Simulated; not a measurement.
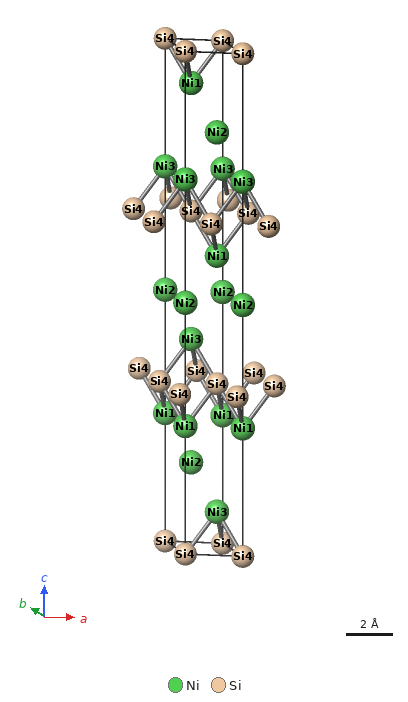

Fig. 1: The input geometry of run A (ball-and-stick view of the cell 3 times as large as that of the calculation, set on its symmetry axes, seen slightly off an axis; bonded neighbours outside the cell are drawn too; atoms are numbered from 1 in the order of the input). An atom can appear more than once, as a periodic image.

# Mending a geometry relaxation on Ni₃Si

System: Ni₃Si (R-3m, 4 atoms in the cell).
Method of run A: DFT, PBEsol, plane waves, PAW.

The structure derives from a Materials Project entry. Text and figures count atoms from 1; the logs count them from 0 in places.

### The input, run A
```yaml
crystal:
  lattice:
    - [1.2928041287, 0.7464008117, 7.661989331]
    - [-1.2928041287, 0.7464008117, 7.661989331]
    - [0.0, -1.4928016234, 7.661989331]
  atoms:
    - { symbol: NIx, position: [0.254733, 0.254733, 0.254733], spin: 1.0 }
    - { symbol: Ni, position: [0.5, 0.5, 0.5], spin: 1.0 }
    - { symbol: Ni, position: [0.745267, 0.745267, 0.745267], spin: 1.0 }
    - { symbol: Si, position: [0.0, 0.0, 0.0] }
hamiltonian:
  xc: pbesol
  pseudopotentials: { kind: paw }
magnetization:
  spin_polarized: true
kpoints:
  mp_grid: { grid: [12, 12, 12] }
scf:
  occupations: { method: fermi_dirac, width: 0.05 }
  max_iter: 60
output:
  forces: true
  stress: true
  eigenvalues: true
relax:
  f_tol: 0.01
  max_steps: 40
  cell: { stress_tol: 0.05 }
```

Command:
```bash
dft run input.yaml --threads 2 --pin off --max-ram 5632MiB --backend cpu --events-out ev --progress --plain --runs-dir out
```

Hardware: 2 threads of Intel Xeon (Granite Rapids), 32 GiB of memory available, shared host.

### Output (run A)
```
Error: YAML parse error: error: line 7 column 17: `NIx` is not an element symbol (H … Og, case-exact)
 --> <input>:7:17
  |
5 |     - [0.0, -1.4928016234, 7.661989331]
6 |   atoms:
7 |     - { symbol: NIx, position: [0.254733, 0.254733, 0.254733], spin: 1.0 }
  |                 ^ `NIx` is not an element symbol (H … Og, case-exact)
8 |     - { symbol: Ni, position: [0.5, 0.5, 0.5], spin: 1.0 }
9 |     - { symbol: Ni, position: [0.745267, 0.745267, 0.745267], spin: 1.0 }
  |
```

> What should be changed in this input?

This input holds a deliberate fault: an unknown element (`crystal.atoms[0].symbol`). The program refused the input: “YAML parse error: error: line 7 column 17: `NIx` is not an element symbol (H … Og, case-exact) --> <input>:7:17 | 5 | - [0.0, -1.4928016234, 7.661989331] 6 | atoms: 7 | - { symbol: NIx, position: [0.254733, 0.254733, 0.254733], spin: 1.0 } | ^ `NIx` is not an element symbol (H … Og, case-exact) 8 | - { symbol: Ni, …”

A run of the same system that converges differs from this input as follows (lines with − go, lines with + come):
```diff
-    - { symbol: NIx, position: [0.254733, 0.254733, 0.254733], spin: 1.0 }
+    - { symbol: Ni, position: [0.254733, 0.254733, 0.254733], spin: 1.0 }
-  max_iter: 60
```

### Output, shortened to warnings, some set-up lines, iterations and results (run B)
```
Basis set: ecut = 420 eV, 889 PW (Γ), FFT grids on a1−a3, a2−a3, a3, exchange–correlation on 36×36×108 points (8 copies of the dense FFT grid, shifted against one another)
Symmetry: 12 space group operations
k-points: 189 of 1728
Initial density: superposition of atomic densities (chi_scale 0.1, normalization cell)
[...]
SCF iter   1: F=—  HF=-18034.692226 eV  |F-HF|=—  |Δ(HF+E_count)|=         —  Δρ=5.48e-2 (↑5.48e-2 ↓4.90e-2)  dr2=3.02e0  dr2_m=8.95e-2  M=2.375 μB ∫|m|=2.639 μB  β_m=0.30  …
SCF iter   2: F=—  HF=-18033.802432 eV  |F-HF|=—  |Δ(HF+E_count)|=   8.90e-1  Δρ=3.23e-2 (↑1.63e-2 ↓3.23e-2)  dr2=3.15e-1  dr2_m=1.38e-1  M=2.098 μB ∫|m|=2.395 μB  β_m=0.29  …
SCF iter   3: F=—  HF=-18034.799046 eV  |F-HF|=—  |Δ(HF+E_count)|=   9.97e-1  Δρ=3.22e-2 (↑1.45e-2 ↓3.22e-2)  dr2=3.34e-1  dr2_m=1.51e-1  M=1.963 μB ∫|m|=2.266 μB  β_m=0.22  …
SCF iter   4: F=—  HF=-18035.548308 eV  |F-HF|=—  |Δ(HF+E_count)|=   7.49e-1  Δρ=3.13e-2 (↑1.24e-2 ↓3.13e-2)  dr2=3.09e-1  dr2_m=1.49e-1  M=1.826 μB ∫|m|=2.125 μB  β_m=0.27  …
SCF iter   5: F=—  HF=-18036.253707 eV  |F-HF|=—  |Δ(HF+E_count)|=   7.05e-1  Δρ=2.20e-2 (↑1.84e-2 ↓2.20e-2)  dr2=1.71e-1  dr2_m=1.19e-1  M=1.584 μB ∫|m|=1.875 μB  β_m=0.17  …
[... 101 lines ...]
SCF iter  12: F=—  HF=-18037.243954 eV  |F-HF|=—  |Δ(HF+E_count)|=  3.64e-12  Δρ=1.06e-7 (↑1.06e-7 ↓1.02e-7)  dr2=1.36e-11  dr2_m=3.50e-13  M=0.370 μB ∫|m|=0.428 μB  β_m=0.50 …
SCF iter  13: F=—  HF=-18037.243954 eV  |F-HF|=—  |Δ(HF+E_count)|=  1.46e-11  Δρ=3.22e-8 (↑1.66e-8 ↓3.22e-8)  dr2=9.06e-13  dr2_m=7.69e-14  M=0.370 μB ∫|m|=0.428 μB  β_m=0.58 …
SCF iter  14: F=-18037.243954 eV  HF=-18037.243954 eV  |F-HF|=3.64e-12  |Δ(HF+E_count)|=  3.64e-12  Δρ=4.35e-8 (↑2.92e-8 ↓4.35e-8)  dr2=2.08e-12  dr2_m=2.23e-14  M=0.370 μB …
SCF 7 converged in 14 iterations: F = -18037.243954 eV  dr2 = 2.08e-12
relax step   7: F+E_penalty+E_count = -18037.24395449 eV  Δ(F+E_penalty+E_count) = +4.445e-4 eV  max|allowed force component| = 8.664e-5 eV/Å  Δτ_max = 0.0000 Å  P = +0.005 …
basis re-selected at this cell: Δ(F+E_penalty+E_count) = +4.445e-4 eV, ΔP = +0.006 GPa vs the last step (what re-selecting the basis moved, of the pressure what is left beyond the Pulay correction that the steps carried, after the strain that the cell walked since its last selection, with what the …
SCF converged after 14 iterations
Magnetization: 0.3704 μB (29.1852 up, 28.8148 down)
Absolute magnetization: 0.4281 μB (∫|ρ↑−ρ↓|, with the PAW one-centre terms)
Spin contamination: 0.0148 ħ² per cell (⟨S²⟩ above its minimum at these occupations)
Per-site moments (μB) at R_I (Å): [(0.05158280331284049, 0.9574304501713654), (0.29209375641851215, 1.025371028641054), (0.051582803312840056, 0.9574304501713693), (-0.0016440336593513648, 0.9574304501713654)]
Free energy (F): -18037.243954 eV
Harris-Foulkes:  -18037.243954 eV  (|F-HF|=3.64e-12)
Internal energy: -18037.209675 eV  (E = F + TS)
E sigma→0 (E₀):  -18037.226815 eV
Entropy (-TS):   -0.034280 eV (-8.570 meV/atom)
Fermi energy:    17.416755 eV
--- Per-component energies (eV) ---
  E_band       = -846.286433
  E_kinetic    = 898.873603
  E_local      = -12490.183052  (includes V_loc(G=0)·N_el)
  E_nonlocal   = 1935.932583
  E_hartree    = 5382.828478
  E_xc         = -312.249057
  E_vxc        = -380.260350  (∫ρ·V_xc dr)
  E_paw        = -5285.496569  (= ΣΔE_a)
  E_vpaw       = -1576.307578  (= ΣTr[D̂ρ^β])
  E_aug_tail   = 0.001385  (compensation charges beyond the density's cutoff)
  E_ewald      = -8167.540473
  E_core_change = 0.623427  (= ΣΔE_core)
  E_smearing   = -0.034280  (= −TS)
  E_closure    = -0.000000  (closes the sum)
  Σ components = -18037.243954   (vs F -18037.243954, Δ=0.00e0)
--- Forces (eV/Å), atoms counted from 1 ---
  atom   1  Ni    -0.00000000    -0.00000000    -0.00008664
  atom   2  Ni     0.00000000    -0.00000000    -0.00000000
  atom   3  Ni    -0.00000000     0.00000000     0.00008664
  atom   4  Si     0.00000000     0.00000000     0.00000000
  max |Σ_I F_I| component: 9.25e-18 eV/Å
--- Stress (GPa, compression-positive) ---
        0.002951      -0.000000       0.000000
       -0.000000       0.002951       0.000000
        0.000000       0.000000       0.009342
  P = ⅓ Tr σ = 0.0051 GPa (0.051 kbar)
--- Relaxed structure (6 steps of the walk, 6 accepted, 1 SCFs on fresh bases) ---
[...]
```

### The two runs side by side

| quantity | run A | run B |
| --- | --- | --- |
| outcome | refused | converged |
| free energy per atom (eV) | – | −4509.3110 |
| gap on the mesh (eV) | – | 0.00 |
| net moment of the cell (μB) | – | 0.37 |
| absolute moment of the cell (μB) | – | 0.43 |
| pressure (GPa) | – | 0.01 |
| volume per atom (Å³) | – | 10.74 |
| largest force (eV/Å) | – | 0.000 |
| SCF iterations | – | 97 |
| irreducible k-points | – | 189 |
